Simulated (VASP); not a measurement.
# Efg calculation, with input and output: Zr8SeO15 (part 2 of 3)

Continued. System: Zr8SeO15 (defect cell, 24 atoms in the cell). Method: Kohn-Sham DFT of a periodic cell, PBE, VASP PAW PBE potentials, recommended, no spin polarisation (VASP 6.6.1); cutoff 520 eV, 3×3×3 k-mesh, fermi-dirac of 0.01 eV. The structure derives from an entry of the Crystallography Open Database. It belongs to a series of runs on one base structure; here: Se on a O site, charge +0, host positions.

Geometry of the input (Å; fractional positions):
```
0.0000  5.0700  5.0700
5.0700  0.0000  5.0700
5.0700  5.0700  0.0000
Zr 0.0000  0.0000  0.0000
Zr -0.0000  0.0000  0.5000
Zr -0.0000  0.5000  0.0000
Zr -0.0000  0.5000  0.5000
Zr 0.5000  -0.0000  0.0000
Zr 0.5000  0.0000  0.5000
Zr 0.5000  0.5000  0.0000
Zr 0.5000  0.5000  0.5000
Se 0.1250  0.1250  0.1250
O  0.1250  0.1250  0.6250
O  0.1250  0.6250  0.1250
O  0.1250  0.6250  0.6250
O  0.6250  0.1250  0.1250
O  0.6250  0.1250  0.6250
O  0.6250  0.6250  0.1250
O  0.6250  0.6250  0.6250
O  0.3750  0.3750  0.3750
O  0.3750  0.3750  0.8750
O  0.3750  0.8750  0.3750
O  0.3750  0.8750  0.8750
O  0.8750  0.3750  0.3750
O  0.8750  0.3750  0.8750
O  0.8750  0.8750  0.3750
O  0.8750  0.8750  0.8750
```

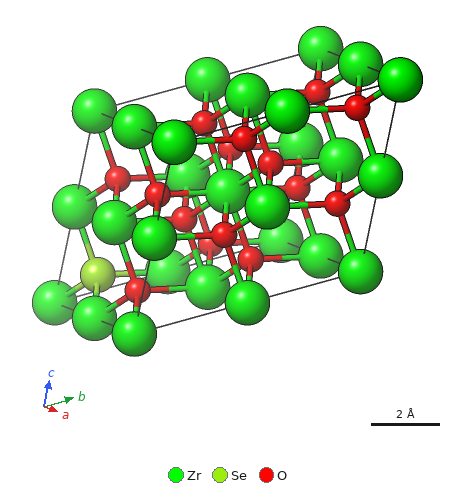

Fig. 1: The structure (ball-and-stick view of the cell of the calculation, seen slightly off an axis).

Parts of OUTCAR, continued:
```
   k-points           NKPTS =      4   k-points in BZ     NKDIM =      4   number of bands    NBANDS=    114
   number of dos      NEDOS =    301   number of ions     NIONS =     24
   total plane-waves  NPLWV = 157464
   dimension x,y,z NGX =    54 NGY =   54 NGZ =   54
   dimension x,y,z NGXF=   108 NGYF=  108 NGZF=  108
   ions per type =               8   1  15
   NGX,Y,Z   is equivalent  to a cutoff of  12.52, 12.52, 12.52 a.u.
   NGXF,Y,Z  is equivalent  to a cutoff of  25.04, 25.04, 25.04 a.u.
 SYSTEM =  Zr8SeO15
   PREC   = accura    normal or accurate (medium, high low for compatibility)
   ISTART =      0    job   : 0-new  1-cont  2-samecut
   ICHARG =      2    charge: 1-file 2-atom 10-const
   ISPIN  =      1    spin polarized calculation?
   LNONCOLLINEAR =      F non collinear calculations
   LSORBIT =      F    spin-orbit coupling
   LASPH  =      T    aspherical Exc in radial PAW
   ENCUT  =  520.0 eV  38.22 Ry    6.18 a.u.  13.33 13.33 13.33*2*pi/ulx,y,z
   NELM   =     60;   NELMIN=  2; NELMDL= -5     # of ELM steps
   EDIFF  = 0.1E-07   stopping-criterion for ELM
   LREAL  =      T    real-space projection
   EDIFFG = 0.1E-06   stopping-criterion for IOM
   NSW    =      0    number of steps for IOM
   IBRION =     -1    ionic relax: 0-MD 1-quasi-New 2-CG
   NFREE  =      0    steps in history (QN), initial steepest desc. (CG)
   ISIF   =      2    stress and relaxation
   ISYM   =      2    0-nonsym 1-usesym 2-fastsym
   POTIM  = 0.5000    time-step for ionic-motion
   TEBEG  =    0.0;   TEEND  =   0.0 temperature during run
   PSTRESS=    0.0 pullay stress
   NELECT =     192.0000    total number of electrons
   NUPDOWN=      -1.0000    fix difference up-down
   EMIN   =  10.00;   EMAX   =-10.00  energy-range for DOS
   EFERMI =   0.00;   METHOD = LEGACY
   ISMEAR =    -1;   SIGMA  =   0.01  broadening in eV -4-tet -1-fermi 0-gaus
   EFERMI_NEDOS =   21; number of points for ismear=-14 and -15
   IALGO  =     38    algorithm
   IMIX   =      4    mixing-type and parameters
     AMIX     =   0.40;   BMIX     =  1.00
     AMIX_MAG =   1.60;   BMIX_MAG =  1.00
  volume/ion in A,a.u.               =      10.86        73.29
  Fermi-wavevector in a.u.,A,eV,Ry     =   1.478509  2.793977 29.742181  2.185989
  Thomas-Fermi vector in A             =   2.592781
   LORBIT       =      0    0 simple, 1 ext, 2 COOP (PROOUT), +10 PAW based schemes
   GGA     = PE    functional components
   LHFCALC =     F    Hartree Fock is set to
   AEXX    =    0.0000 exact exchange contribution
   IVDW    =     0    specifies the selected vdW correction
   LEPSILON=     F    determine dielectric tensor
   LRPA    =     F    only Hartree local field effects (RPA)
 non-spin polarized calculation
  energy-cutoff  :      520.00
  volume of cell :      260.65
 maximum number of plane-waves:      7036
 NGX is ok and might be reduce to    54
   NGX = 27   NGY = 27   NGZ = 27

 number of electron     191.9999937 magnetization

 Free energy of the ion-electron system (eV)
  ---------------------------------------------------
  ext. energy  EPLUGINS =         0.00000000
  ---------------------------------------------------
  free energy    TOTEN  =      -213.66261324 eV

  energy without entropy =     -213.66261324  energy(sigma->0) =     -213.66261324

 E-fermi :   8.4887     XC(G=0): -11.9879     alpha+bet :-16.5227

 val. band max:        8.2065069928   @ k =   0.0000   0.0000   0.0000
 cond. band min:      10.9373126600   @ k =   0.0000   0.0000   0.0000
 fundamental gap:      2.7308056672
 Fermi energy:         8.4886596927

 k-point     1 :       0.0000    0.0000    0.0000
  band No.  band energies     occupation
      1     -40.1929      2.00000
      2     -40.1566      2.00000
      3     -40.1566      2.00000
      4     -40.1566      2.00000
      5     -40.0063      2.00000
      6     -39.9657      2.00000
      7     -39.9657      2.00000
      8     -39.9657      2.00000
      9     -19.1203      2.00000
     10     -18.7840      2.00000
     11     -18.7451      2.00000
     12     -18.7451      2.00000
     13     -18.7274      2.00000
     14     -18.7274      2.00000
     15     -18.7274      2.00000
     16     -18.3542      2.00000
     17     -18.3542      2.00000
     18     -18.3542      2.00000
     19     -18.1808      2.00000
     20     -18.1808      2.00000
     21     -18.1808      2.00000
     22     -18.1197      2.00000
     23     -18.1197      2.00000
     24     -18.1197      2.00000
     25     -17.9997      2.00000
     26     -17.9997      2.00000
     27     -17.9538      2.00000
     28     -17.9538      2.00000
     29     -17.9538      2.00000
     30     -17.9438      2.00000
     31     -17.9438      2.00000
     32     -17.9438      2.00000
     33     -10.4450      2.00000
     34      -9.5307      2.00000
     35      -9.5307      2.00000
     36      -9.5307      2.00000
     37      -9.3297      2.00000
     38      -9.1413      2.00000
     39      -9.1413      2.00000
     40      -8.6512      2.00000
     41      -8.2639      2.00000
     42      -8.2639      2.00000
     43      -8.2357      2.00000
     44      -8.1948      2.00000
     45      -8.1948      2.00000
     46      -8.1948      2.00000
     47      -7.9250      2.00000
     48      -4.4548      2.00000
     49       1.5095      2.00000
     50       1.5095      2.00000
     51       1.5095      2.00000
     52       2.3799      2.00000
     53       2.3799      2.00000
     54       2.3799      2.00000
     55       3.3130      2.00000
     56       3.3130      2.00000
     57       3.3965      2.00000
     58       3.3965      2.00000
     59       3.3965      2.00000
     60       3.5268      2.00000
     61       3.5268      2.00000
     62       3.5268      2.00000
     63       4.5950      2.00000
     64       4.5950      2.00000
     65       4.5950      2.00000
     66       4.6305      2.00000
     67       4.6305      2.00000
     68       4.6305      2.00000
     69       5.2369      2.00000
     70       5.2369      2.00000
     71       5.2369      2.00000
     72       5.3245      2.00000
     73       5.3574      2.00000
     74       5.3574      2.00000
     75       5.3574      2.00000
     76       5.4636      2.00000
     77       6.0311      2.00000
     78       6.0311      2.00000
     79       6.1471      2.00000
     80       6.1471      2.00000
     81       6.1471      2.00000
     82       6.2238      2.00000
     83       6.2238      2.00000
     84       6.2238      2.00000
     85       6.2663      2.00000
     86       6.2663      2.00000
     87       6.2663      2.00000
     88       6.5575      2.00000
     89       6.5575      2.00000
     90       6.5575      2.00000
     91       7.3906      2.00000
     92       7.3906      2.00000
     93       7.3906      2.00000
     94       8.2065      2.00000
     95       8.2065      2.00000
     96       8.2065      2.00000
     97      10.9373      0.00000
     98      10.9373      0.00000
     99      11.3539      0.00000
    100      11.3539      0.00000
    101      11.3539      0.00000
    102      11.6433      0.00000
    103      11.6433      0.00000
    104      11.6433      0.00000
    105      11.7517      0.00000
    106      11.7517      0.00000
    107      11.7517      0.00000
    108      11.8082      0.00000

 k-point     2 :       0.3333    0.0000    0.0000
  band No.  band energies     occupation
      1     -40.1857      2.00000
      2     -40.1626      2.00000
      3     -40.1563      2.00000
      4     -40.1563      2.00000
      5     -40.0012      2.00000
      6     -39.9721      2.00000
      7     -39.9660      2.00000
      8     -39.9660      2.00000
      9     -19.0183      2.00000
     10     -18.7034      2.00000
     11     -18.6560      2.00000
     12     -18.6560      2.00000
     13     -18.6467      2.00000
     14     -18.6467      2.00000
     15     -18.6117      2.00000
     16     -18.4322      2.00000
     17     -18.3647      2.00000
     18     -18.3647      2.00000
     19     -18.2559      2.00000
     20     -18.2559      2.00000
     21     -18.2427      2.00000
     22     -18.1709      2.00000
     23     -18.1254      2.00000
     24     -18.1254      2.00000
     25     -18.1244      2.00000
     26     -18.0695      2.00000
     27     -18.0695      2.00000
     28     -17.9751      2.00000
     29     -17.9751      2.00000
     30     -17.9668      2.00000
     31     -17.9668      2.00000
     32     -17.9544      2.00000
     33     -10.0649      2.00000
     34      -9.5322      2.00000
     35      -9.2571      2.00000
     36      -9.2571      2.00000
     37      -9.1204      2.00000
     38      -8.9996      2.00000
     39      -8.9996      2.00000
     40      -8.6112      2.00000
     41      -8.4797      2.00000
     42      -8.4797      2.00000
     43      -8.4395      2.00000
     44      -8.3806      2.00000
     45      -8.3806      2.00000
     46      -8.3331      2.00000
     47      -8.1661      2.00000
     48      -4.6279      2.00000
     49       2.0318      2.00000
     50       2.0318      2.00000
     51       2.0935      2.00000
     52       2.6554      2.00000
     53       2.6554      2.00000
     54       3.0025      2.00000
     55       3.0494      2.00000
     56       3.0494      2.00000
     57       3.2455      2.00000
     58       3.2687      2.00000
     59       3.2687      2.00000
     60       3.6669      2.00000
     61       3.6669      2.00000
     62       3.7790      2.00000
     63       4.1629      2.00000
     64       4.1772      2.00000
     65       4.1772      2.00000
     66       4.2770      2.00000
     67       4.2770      2.00000
     68       4.3279      2.00000
     69       4.3869      2.00000
     70       4.3869      2.00000
     71       4.4367      2.00000
     72       4.6588      2.00000
     73       5.7778      2.00000
     74       5.9797      2.00000
     75       5.9797      2.00000
     76       6.1286      2.00000
     77       6.1286      2.00000
     78       6.1298      2.00000
     79       6.1774      2.00000
     80       6.2419      2.00000
     81       6.2519      2.00000
     82       6.2519      2.00000
     83       6.3973      2.00000
     84       6.3973      2.00000
     85       6.5282      2.00000
     86       6.5282      2.00000
     87       6.5375      2.00000
     88       6.6430      2.00000
     89       6.6430      2.00000
     90       6.6992      2.00000
     91       6.9308      2.00000
     92       6.9419      2.00000
     93       6.9419      2.00000
     94       7.5838      2.00000
     95       7.6041      2.00000
     96       7.6041      2.00000
     97      11.4454      0.00000
     98      11.4454      0.00000
     99      11.6120      0.00000
    100      11.6120      0.00000
    101      11.6869      0.00000
    102      11.8460      0.00000
    103      11.8746      0.00000
    104      11.8746      0.00000
    105      11.9396      0.00000
    106      11.9396      0.00000
    107      11.9965      0.00000
    108      12.0207      0.00000

 k-point     3 :       0.3333    0.3333    0.0000
  band No.  band energies     occupation
      1     -40.1827      2.00000
      2     -40.1646      2.00000
      3     -40.1566      2.00000
      4     -40.1566      2.00000
      5     -39.9986      2.00000
      6     -39.9758      2.00000
      7     -39.9657      2.00000
      8     -39.9657      2.00000
      9     -18.9690      2.00000
     10     -18.6654      2.00000
     11     -18.6495      2.00000
     12     -18.6056      2.00000
     13     -18.5923      2.00000
     14     -18.5923      2.00000
     15     -18.5844      2.00000
     16     -18.4889      2.00000
     17     -18.3683      2.00000
     18     -18.3683      2.00000
     19     -18.3165      2.00000
     20     -18.2665      2.00000
     21     -18.2358      2.00000
     22     -18.2358      2.00000
     23     -18.1565      2.00000
     24     -18.1410      2.00000
     25     -18.1265      2.00000
     26     -18.1265      2.00000
     27     -17.9988      2.00000
     28     -17.9988      2.00000
     29     -17.9965      2.00000
     30     -17.9845      2.00000
     31     -17.9845      2.00000
     32     -17.9736      2.00000
     33      -9.9173      2.00000
     34      -9.2508      2.00000
     35      -9.2508      2.00000
     36      -9.2415      2.00000
     37      -9.0841      2.00000
     38      -8.9375      2.00000
     39      -8.9197      2.00000
     40      -8.7902      2.00000
     41      -8.5897      2.00000
     42      -8.4611      2.00000
     43      -8.4611      2.00000
     44      -8.4603      2.00000
     45      -8.4579      2.00000
     46      -8.3938      2.00000
     47      -8.2587      2.00000
     48      -4.6807      2.00000
     49       2.0824      2.00000
     50       2.0824      2.00000
     51       2.4429      2.00000
     52       2.7246      2.00000
     53       2.7246      2.00000
     54       2.9253      2.00000
     55       3.0950      2.00000
     56       3.0950      2.00000
     57       3.1256      2.00000
     58       3.5409      2.00000
     59       3.6435      2.00000
     60       3.6435      2.00000
     61       3.6938      2.00000
     62       3.7696      2.00000
     63       3.7696      2.00000
     64       3.8968      2.00000
     65       3.8968      2.00000
     66       3.9137      2.00000
     67       4.7002      2.00000
     68       4.7519      2.00000
     69       4.7519      2.00000
     70       4.8415      2.00000
     71       4.9711      2.00000
     72       4.9973      2.00000
     73       5.3332      2.00000
     74       5.3790      2.00000
     75       5.4652      2.00000
     76       5.4984      2.00000
     77       5.4984      2.00000
     78       5.6708      2.00000
     79       5.7411      2.00000
     80       5.7411      2.00000
     81       5.7778      2.00000
     82       5.8215      2.00000
     83       5.9126      2.00000
     84       6.2326      2.00000
     85       6.4391      2.00000
     86       6.4391      2.00000
     87       6.9728      2.00000
     88       6.9728      2.00000
     89       7.0528      2.00000
     90       7.1017      2.00000
     91       7.1017      2.00000
     92       7.4237      2.00000
     93       7.4237      2.00000
     94       7.4903      2.00000
     95       8.0888      2.00000
     96       8.0888      2.00000
     97      11.2494      0.00000
     98      11.4151      0.00000
     99      11.4316      0.00000
    100      11.4316      0.00000
    101      11.6286      0.00000
    102      11.7926      0.00000
    103      11.8895      0.00000
    104      11.9639      0.00000
    105      12.0054      0.00000
    106      12.0054      0.00000
    107      12.3027      0.00000
    108      12.3219      0.00000
```

Timing: the VASP run behind this (24 atoms in its input) needed 4.4 min on one MPI rank of AMD EPYC 9R45 (Zen 5). Command: `mpirun -np 1 vasp_std > vasp.out`. The machine was shared with other jobs, which can slow a run.
